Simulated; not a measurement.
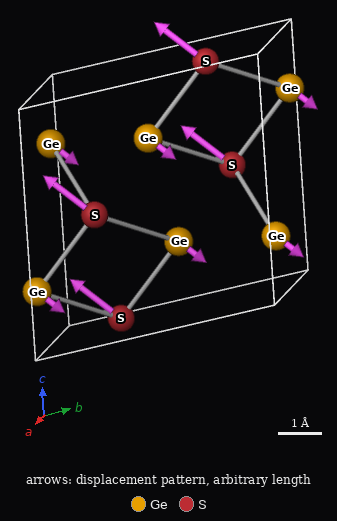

The lowest mode of a crystal of GeS, space group Cmcm (No. 63), at the zone centre of a doubled cell. The pink arrows give the relative displacements of the atoms. The picture is a ball-and-stick view of the cell of the calculation, seen slightly off an axis.

All numbers below come from DFT PBE+D3(BJ), scalar-relativistic, plane waves, PAW. (plane-wave cutoff 420 eV; k-point mesh 10 × 10 × 10; occupations gaussian; smearing width 0.03 eV; no spin polarisation)

Frequencies are those without the non-analytic (LO–TO) term.

### Is this crystal at a minimum with respect to the drawn distortion?

No. This is a non-degenerate mode at 131i cm⁻¹, the lowest level (the three translations aside). The S sublattice moves against the Ge sublattice, along [0 1 −1] of the drawn cell; the kinetic energy is shared as S 69 %, Ge 31 %. It repeats in both halves of the doubled cell: it is a zone-centre mode of the crystal. The frequency is imaginary, so the structure is unstable against this distortion. Freezing in the drawn pattern lowers the space group from Cmcm to Cmc2₁ (No. 36). In all, 3 levels are unstable: non-degenerate 131i cm⁻¹, non-degenerate 114i cm⁻¹, non-degenerate 38i cm⁻¹.

Timing: the PBE+D3(BJ) phonon run behind this needed 11 min on 2 threads of Arm Neoverse V1, with a peak memory of 1.8 GiB. Command: `dft run input.yaml --threads 2 --pin off --max-ram 5120MiB --backend cpu --events-out ev --progress --plain --runs-dir out`. The host was shared, and the program was a development build.
